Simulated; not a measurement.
Cell and atoms:

```xyz
9
Lattice="2.9465 0.0000 0.0000 -1.4732 2.5517 0.0000 0.0000 0.0000 27.4202" Properties=species:S:1:pos:R:3 pbc="T T T"
O     0.0000    1.7011    8.9223
Co    1.4732    0.8506   10.1252
O     0.0000    0.0000   11.3281
Co    0.0000    1.7011   12.5309
O     1.4732    0.8506   13.7260
Co    0.0000    0.0000   14.9618
O     0.0000    1.7011   16.1814
Co    1.4732    0.8506   17.3905
F     0.0000    0.0000   18.4979
```

Describe what this structure looks like.

The material is Co$_{4}$O$_{4}$F. The cell has 9 atoms, namely 4 Co, 4 O, 1 F. The neighbours of F are three Co in a trigonal pyramidal arrangement at 2.03 Å. By contacts within bonding range, the coordination numbers are Co 6 and O 3 to 6 (mean 5.2). The bonds build Co4O4F layers parallel to (001).

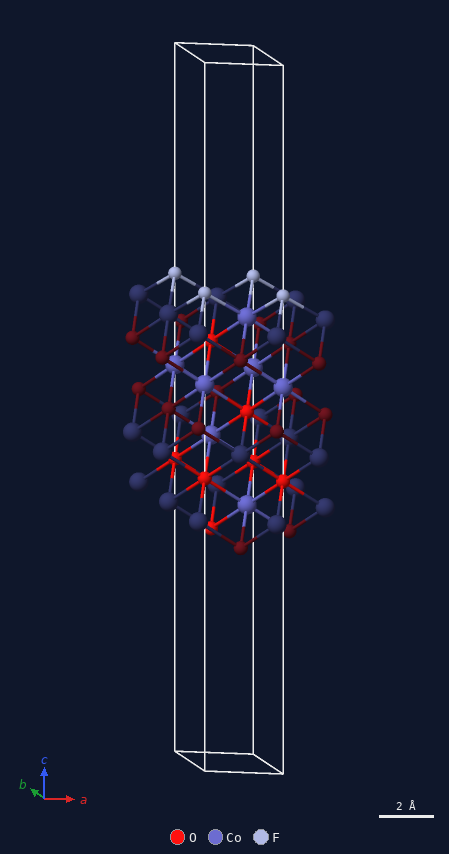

Shown here is a ball-and-stick view of the crystal, taken slightly off an axis. One simulation cell is framed, with atoms on its boundary repeated. Outside the box, the atoms bonded to those within are drawn, in fainter colours.

It goes back to a structure as deposited in the Crystallography Open Database, from which, or from its relaxed cell, a slab was cut and an adsorbate added. The atoms were relaxed in a fixed cell with DFT PBEsol, scalar-relativistic, plane waves, PAW, but for four held in place.

Some atoms were held in place while the others relaxed, and force components of up to 4.8 eV/Å remain on the held ones.

Time and hardware: the PBEsol relaxation behind this (9 atoms in its input) took 7.3 min of wall time on 2 threads of Arm Neoverse V1, with a peak memory of 0.75 GiB. The command was `dft run input.yaml --threads 2 --pin off --max-ram 5120MiB --backend cpu --events-out ev --progress --plain --runs-dir out`. The host was shared, so the time is rough. The program was a development build.
